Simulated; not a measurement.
# Two runs on AlP

System: AlP (2 atoms in the cell).
Method of run A: DFT, LDA, plane waves, PAW, no spin polarisation.

The structure derives from an entry of the Crystallography Open Database. Text and figures count atoms from 1; the logs count them from 0 in places.

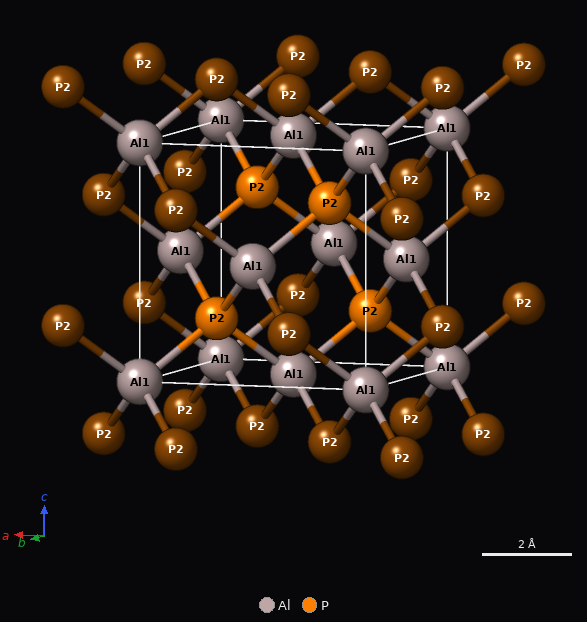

Figure 1. The structure as given in the input (ball-and-stick view of the cell 4 times as large as that of the calculation, set on its symmetry axes, seen at an oblique angle; neighbours outside the cell are drawn fainter; atoms are numbered from 1 in the order of the input). Near neighbours in the crystal (not all of them lie inside the picture): Al has 4 P at 2.36 Å; P has 4 Al at 2.36 Å.

## Input file, run A
```yaml
crystal:
  lattice:
    - [0.0, 2.7255, 2.7255]
    - [2.7255, 0.0, 2.7255]
    - [2.7255, 2.7255, 0.0]
  atoms:
    - { symbol: Al, position: [0.0, 0.0, 0.0] }
    - { symbol: P, position: [0.75, 0.75, 0.75] }
kpoints:
  mp_grid: { grid: [10, 10, 10] }
scf:
  occupations: { method: fixed }
  algorithm: direct_min
hamiltonian:
  xc: lda
  pseudopotentials: { kind: paw }
relax:
  f_tol: 0.002
  max_steps: 80
  cell: {}
output:
  forces: true
  stress: true
  write_density: true
  write_potential: true
  elf: true
  volumetric_format: npy
```

Command:
```bash
dft run input.yaml --threads 1 --pin off --max-ram 3072MiB --backend cpu --events-out ev --progress --plain --runs-dir out
```

Hardware: 1 thread of Arm Neoverse V2, 24 GiB of memory available, shared host.

## Output, shortened to warnings, some set-up lines, iterations and results (run A)
```
Basis set: ecut = 420 eV, 749 PW (Γ)
Symmetry: 24 space group operations
k-points: 47 of 1000 (time reversal used)
Initial density: superposition of atomic densities (neutral atoms: chi_scale 0, normalization atom), corrected by the library's trained network
[...]
SCF iter   1: F=—  HF=-1240.043525 eV  |F-HF|=—  |Δ(HF+E_count)|=         —  Δρ=4.35e-3  dr2=7.83e-3  ethr=1.77e-3  ⟨swp⟩=7.6  Hψ=2206  notcnv=0
SCF iter   2: F=—  HF=-1240.041491 eV  |F-HF|=—  |Δ(HF+E_count)|=   2.03e-3  Δρ=7.29e-4  dr2=3.58e-4  ethr=3.85e-6  ⟨swp⟩=3.7  Hψ=2245  notcnv=0
SCF iter   3: F=—  HF=-1240.041354 eV  |F-HF|=—  |Δ(HF+E_count)|=   1.37e-4  Δρ=8.40e-5  dr2=3.55e-6  ethr=3.85e-6  ⟨swp⟩=3.0  Hψ=1039  notcnv=0
SCF iter   4: F=-1240.041353 eV  HF=-1240.041353 eV  |F-HF|=1.80e-8  |Δ(HF+E_count)|=   9.91e-7  Δρ=7.69e-6  dr2=2.62e-8  ethr=4.44e-8  ⟨swp⟩=4.0  Hψ=1378  notcnv=0
SCF 1 converged in 4 iterations: F = -1240.041353 eV  dr2 = 2.62e-8
[... 12 lines ...]
SCF iter   2: F=—  HF=-1240.042356 eV  |F-HF|=—  |Δ(HF+E_count)|=   3.61e-8  Δρ=1.16e-6  dr2=7.33e-10  ethr=4.98e-11  ⟨swp⟩=5.8  Hψ=1799  notcnv=0  defer=32
SCF iter   3: F=—  HF=-1240.042356 eV  |F-HF|=—  |Δ(HF+E_count)|=  2.64e-10  Δρ=3.50e-7  dr2=7.80e-11  ethr=9.16e-12  ⟨swp⟩=3.5  Hψ=1263  notcnv=0  defer=2
SCF iter   4: F=-1240.042356 eV  HF=-1240.042356 eV  |F-HF|=2.27e-13  |Δ(HF+E_count)|=  3.05e-11  Δρ=6.62e-9  dr2=2.11e-14  ethr=1.00e-12  ⟨swp⟩=2.9  Hψ=1000  notcnv=0
SCF 4 converged in 4 iterations: F = -1240.042356 eV  dr2 = 2.11e-14
relax step   4: F+E_penalty+E_count = -1240.04235553 eV  Δ(F+E_penalty+E_count) = +1.024e-4 eV  max|allowed force component| = 3.469e-17 eV/Å  Δτ_max = 0.0000 Å  P = -0.001 …
basis re-selected at this cell: Δ(F+E_penalty+E_count) = +1.024e-4 eV, ΔP = -0.004 GPa vs the last step (what re-selecting the basis moved, of the pressure what is left beyond the Pulay correction that the steps carried, after the strain that the cell walked since its last selection, with what the …
SCF converged after 4 iterations
Stability not checked: this state was not tested for a lower state beside it, because a direct minimisation reached the state, and no test of it is asked (direct_minimisation; see scf.lower_state_search)
Free energy (F): -1240.042356 eV
Harris-Foulkes:  -1240.042356 eV  (|F-HF|=2.27e-13)
Internal energy: -1240.042356 eV  (E = F + TS)
E sigma→0 (E₀):  -1240.042356 eV
Fermi energy:    5.004164 eV
--- Per-component energies (eV) ---
  E_band       = 4.075006
  E_kinetic    = 94.517802
  E_local      = -83.053807  (includes V_loc(G=0)·N_el)
  E_nonlocal   = 46.745729
  E_hartree    = 24.517699
  E_xc         = -100.918165
  E_vxc        = -90.670708  (∫ρ·V_xc dr)
  E_paw        = -983.601418  (= ΣΔE_a)
  E_vpaw       = -12.499409  (= ΣTr[D̂ρ^β])
  E_aug_tail   = -0.000001  (compensation charges beyond the density's cutoff)
  E_ewald      = -238.423263
  E_core_change = 0.173068  (= ΣΔE_core)
  E_smearing   = -0.000000  (= −TS)
  E_closure    = 0.000000  (closes the sum)
  Σ components = -1240.042356   (vs F -1240.042356, Δ=0.00e0)
--- Forces (eV/Å), atoms counted from 1 ---
  atom   1  Al    -0.00000000     0.00000000     0.00000000
  atom   2  P      0.00000000    -0.00000000    -0.00000000
  max |Σ_I F_I| component: 2.78e-17 eV/Å
--- Stress (GPa, compression-positive) ---
       -0.000909      -0.000000       0.000000
       -0.000000      -0.000909       0.000000
        0.000000       0.000000      -0.000909
  P = ⅓ Tr σ = -0.0009 GPa (-0.009 kbar)
--- Relaxed structure (3 steps of the walk, 3 accepted, 1 SCFs on fresh bases) ---
  F+E_penalty+E_count = -1240.04235553 eV   max|allowed force component| = 3.469e-17 eV/Å   (the final SCF, on the basis selected at the relaxed cell)
  cell:  # Å, volume = 40.1113 Å³
    - [1.2579199706210987e-33, 2.716933934569598, 2.716933934569598]
    - [2.716933934569598, 1.767457173910658e-33, 2.716933934569598]
    - [2.716933934569598, 2.716933934569598, 5.4010943548693255e-33]
  atoms:
[...]
```

The input of run B differs as follows (lines with − go, lines with + come):
```diff
-  mp_grid: { grid: [10, 10, 10] }
+  mp_grid: { grid: [12, 12, 12] }
-  occupations: { method: fixed }
-  algorithm: direct_min
+  occupations: { method: fermi_dirac, width: 0.1 }
-  write_density: true
-  write_potential: true
-  elf: true
-  volumetric_format: npy
```

How does run B compare with run A?

The free energy of run B is 0.06 meV per atom lower, the joint effect of these numerical settings. The irreducible k-points go from 47 to 72.

## Output, shortened to warnings, some set-up lines, iterations and results (run B)
```
Basis set: ecut = 420 eV, 749 PW (Γ)
Symmetry: 24 space group operations
k-points: 72 of 1728 (time reversal used)
Initial density: superposition of atomic densities (neutral atoms: chi_scale 0, normalization atom), corrected by the library's trained network
[...]
SCF iter   1: F=—  HF=-1240.043716 eV  |F-HF|=—  |Δ(HF+E_count)|=         —  Δρ=4.34e-3  dr2=7.72e-3  ethr=1.77e-3  ⟨swp⟩=5.8  Hψ=5175  notcnv=0
SCF iter   2: F=—  HF=-1240.041695 eV  |F-HF|=—  |Δ(HF+E_count)|=   2.02e-3  Δρ=1.94e-3  dr2=9.22e-4  ethr=9.66e-5  ⟨swp⟩=1.9  Hψ=1316  notcnv=0
SCF iter   3: F=—  HF=-1240.041498 eV  |F-HF|=—  |Δ(HF+E_count)|=   1.97e-4  Δρ=5.01e-4  dr2=9.01e-5  ethr=1.15e-5  ⟨swp⟩=1.9  Hψ=779  notcnv=0
SCF iter   4: F=—  HF=-1240.041483 eV  |F-HF|=—  |Δ(HF+E_count)|=   1.50e-5  Δρ=3.12e-5  dr2=3.93e-7  ethr=1.13e-6  ⟨swp⟩=2.0  Hψ=799  notcnv=0
SCF iter   5: F=-1240.041483 eV  HF=-1240.041483 eV  |F-HF|=1.65e-8  |Δ(HF+E_count)|=   6.54e-8  Δρ=7.39e-6  dr2=2.55e-8  ethr=4.91e-9  ⟨swp⟩=2.2  Hψ=898  notcnv=0
[... 15 lines ...]
SCF iter   2: F=—  HF=-1240.042479 eV  |F-HF|=—  |Δ(HF+E_count)|=   4.06e-7  Δρ=8.73e-6  dr2=1.70e-8  ethr=1.31e-9  ⟨swp⟩=2.6  Hψ=901  notcnv=0
SCF iter   3: F=—  HF=-1240.042479 eV  |F-HF|=—  |Δ(HF+E_count)|=   1.88e-9  Δρ=2.05e-6  dr2=2.13e-9  ethr=2.13e-10  ⟨swp⟩=2.1  Hψ=773  notcnv=0
SCF iter   4: F=-1240.042479 eV  HF=-1240.042479 eV  |F-HF|=1.82e-12  |Δ(HF+E_count)|=  5.51e-10  Δρ=2.12e-7  dr2=1.11e-11  ethr=1.00e-12  ⟨swp⟩=5.8  Hψ=3010  notcnv=0
SCF 4 converged in 4 iterations: F = -1240.042479 eV  dr2 = 1.11e-11
relax step   4: F+E_penalty+E_count = -1240.04247915 eV  Δ(F+E_penalty+E_count) = +1.105e-4 eV  max|allowed force component| = 6.939e-17 eV/Å  Δτ_max = 0.0000 Å  P = -0.001 …
basis re-selected at this cell: Δ(F+E_penalty+E_count) = +1.105e-4 eV, ΔP = -0.003 GPa vs the last step (what re-selecting the basis moved, of the pressure what is left beyond the Pulay correction that the steps carried, after the strain that the cell walked since its last selection, with what the …
SCF converged after 4 iterations
Free energy (F): -1240.042479 eV
Harris-Foulkes:  -1240.042479 eV  (|F-HF|=1.82e-12)
Internal energy: -1240.042456 eV  (E = F + TS)
E sigma→0 (E₀):  -1240.042468 eV
Entropy (-TS):   -0.000023 eV (-0.011 meV/atom)
Fermi energy:    5.790788 eV
--- Per-component energies (eV) ---
  E_band       = 4.074548
  E_kinetic    = 94.516853
  E_local      = -83.051627  (includes V_loc(G=0)·N_el)
  E_nonlocal   = 46.746041
  E_hartree    = 24.516559
  E_xc         = -100.917935
  E_vxc        = -90.670390  (∫ρ·V_xc dr)
  E_paw        = -983.601450  (= ΣΔE_a)
  E_vpaw       = -12.499455  (= ΣTr[D̂ρ^β])
  E_aug_tail   = -0.000001  (compensation charges beyond the density's cutoff)
  E_ewald      = -238.423965
  E_core_change = 0.173068  (= ΣΔE_core)
  E_smearing   = -0.000023  (= −TS)
  E_closure    = 0.000000  (closes the sum)
  Σ components = -1240.042479   (vs F -1240.042479, Δ=0.00e0)
--- Forces (eV/Å), atoms counted from 1 ---
  atom   1  Al    -0.00000000     0.00000000     0.00000000
  atom   2  P      0.00000000    -0.00000000    -0.00000000
  max |Σ_I F_I| component: 2.54e-17 eV/Å
--- Stress (GPa, compression-positive) ---
       -0.000822       0.000000      -0.000000
        0.000000      -0.000822       0.000000
       -0.000000       0.000000      -0.000822
  P = ⅓ Tr σ = -0.0008 GPa (-0.008 kbar)
--- Relaxed structure (3 steps of the walk, 3 accepted, 1 SCFs on fresh bases) ---
  F+E_penalty+E_count = -1240.04247915 eV   max|allowed force component| = 6.939e-17 eV/Å   (the final SCF, on the basis selected at the relaxed cell)
  cell:  # Å, volume = 40.1110 Å³
    - [7.1335208460538254e-34, 2.7169259382376247, 2.7169259382376247]
    - [2.7169259382376247, 6.522076202106355e-33, 2.7169259382376247]
    - [2.7169259382376247, 2.7169259382376247, 4.48392738894812e-33]
  atoms:
    - { symbol: Al, position: [9.245123257775208e-34, -8.302945091377735e-34, -9.59844007017426e-34] }
    - { symbol: P, position: [0.7499999999999998, 0.7499999999999998, 0.7499999999999998] }
```

## The two runs side by side

| quantity | run A | run B |
| --- | --- | --- |
| outcome | converged | converged |
| free energy per atom (eV) | −620.0212 | −620.0212 |
| gap on the mesh (eV) | 1.42 | – |
| pressure (GPa) | 0.00 | 0.00 |
| largest force (eV/Å) | 0.000 | 0.000 |
| irreducible k-points | 47 | 72 |
| SCF iterations | – | 17 |
| wall time (shared host) | 6.6 s | 6.7 s |
